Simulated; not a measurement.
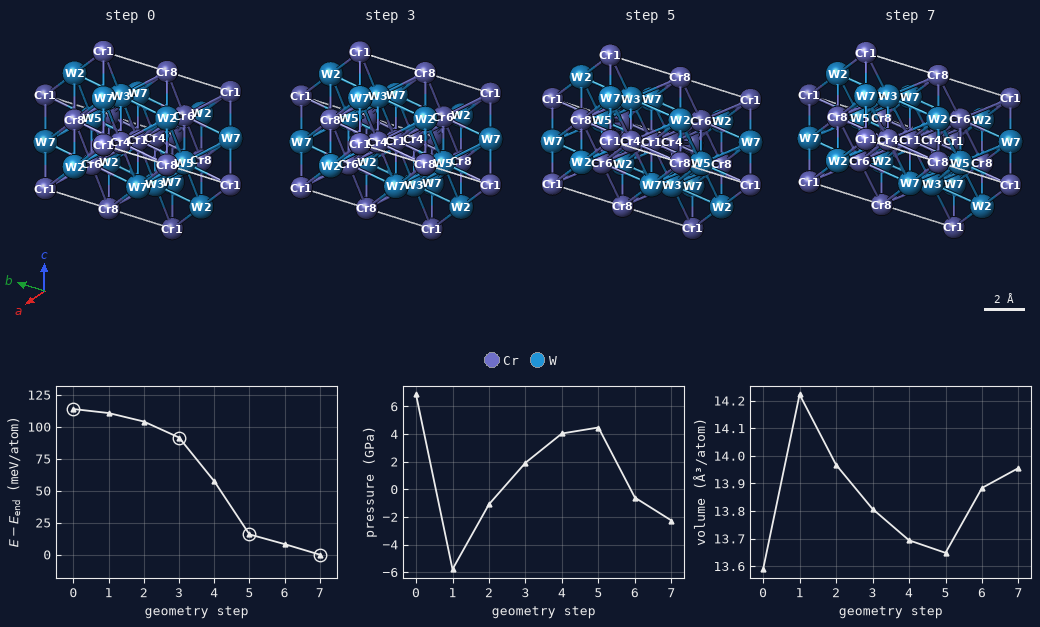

Frames of a relaxation of solid CrW (set up in Imma), marked on the history of the run. A ball-and-stick model of the conventional cell (2 times the calculation's cell), seen from a free direction. Lengths and directions refer to the drawn axes.

Case: 4 of 8 Cr sites taken by W, cell and atoms relaxed.

Level of theory: DFT PBEsol, scalar-relativistic, plane waves, PAW.

The input:
```yaml
crystal:
  lattice:
    - [-3.7880661281, 3.7880661281, 0.0]
    - [-3.7880661281, 0.0, 3.7880661281]
    - [0.0, 3.7880661281, 3.7880661281]
  atoms:
    - { symbol: Cr, position: [0.0, 0.0, 0.0], spin: 3.0 }
    - { symbol: W, position: [0.5, 0.0, 0.0] }
    - { symbol: W, position: [0.0, 0.5, 0.0] }
    - { symbol: Cr, position: [0.0, 0.0, 0.5], spin: 3.0 }
    - { symbol: W, position: [0.5, 0.5, 0.0] }
    - { symbol: Cr, position: [0.5, 0.0, 0.5], spin: 3.0 }
    - { symbol: W, position: [0.0, 0.5, 0.5] }
    - { symbol: Cr, position: [0.5, 0.5, 0.5], spin: 3.0 }
basis:
  ecutwfc: 420
kpoints:
  mp_grid: { grid: [8, 8, 8] }
hamiltonian:
  xc: pbesol
scf:
  occupations: { method: gaussian, width: 0.1 }
output:
  forces: true
  stress: true
  eigenvalues: true
  populations: true
magnetization:
  spin_polarized: true
relax:
  adjacent_minimum: "off"
  f_tol: 0.015
  max_steps: 60
  cell: { stress_tol: 0.15 }
```

Run as
```bash
dft run input.yaml --threads 1 --pin off --max-ram 2560MiB --backend cpu --events-out ev --progress --plain --runs-dir out
```

### Describe the path.

The run was cut off at its time limit before it had confirmed the relaxation, so the last structure need not be the relaxed one. Over 7 geometry steps the energy falls by 114 meV per atom. All forces vanish by symmetry, so only the cell relaxes. Pressure: 6.87 GPa at the start and −2.26 GPa at the end. The atoms keep their places relative to the cell (all moves are under 0.005 Å). Cell: a 5.357 → 5.205 Å (−2.8 %), b 7.576 → 8.627 Å (+13.9 %), c 5.357 → 4.972 Å (−7.2 %). Volume +2.7 %. Some distances before and after: Cr1–W7 2.679 → 2.486 Å, W2–W3 2.679 → 2.809 Å, Cr1–W3 2.679 → 2.809 Å, Cr1–Cr4 2.679 → 2.809 Å. The space group stays Imma (No. 74). The program noted that the starting moments weren't kept. From step 0 to 3: volume +1.6 %, energy −22.3 meV per atom. From step 3 to 5: volume −1.2 %, energy −75.8 meV per atom. From step 5 to 7: volume +2.3 %, energy −15.9 meV per atom.

```json
{"step": "0", "E − E(0), meV/atom": "0.00", "pressure, GPa": "6.87", "volume, Å³/atom": "13.589"}
{"step": "1", "E − E(0), meV/atom": "-3.12", "pressure, GPa": "-5.78", "volume, Å³/atom": "14.223"}
{"step": "2", "E − E(0), meV/atom": "-9.76", "pressure, GPa": "-1.08", "volume, Å³/atom": "13.968"}
{"step": "3", "E − E(0), meV/atom": "-22.28", "pressure, GPa": "1.92", "volume, Å³/atom": "13.808"}
{"step": "4", "E − E(0), meV/atom": "-56.42", "pressure, GPa": "4.04", "volume, Å³/atom": "13.694"}
{"step": "5", "E − E(0), meV/atom": "-98.04", "pressure, GPa": "4.48", "volume, Å³/atom": "13.649"}
{"step": "6", "E − E(0), meV/atom": "-105.68", "pressure, GPa": "-0.60", "volume, Å³/atom": "13.884"}
{"step": "7", "E − E(0), meV/atom": "-113.93", "pressure, GPa": "-2.26", "volume, Å³/atom": "13.956"}
```

Timing: the PBEsol cell relaxation behind this (8 atoms in its input) was stopped at its time limit after 13 min of wall time on one thread of Intel Xeon 6975P-C (Granite Rapids), with a peak memory of 1.2 GiB. The host was shared, so the time is rough. The program was a development build.
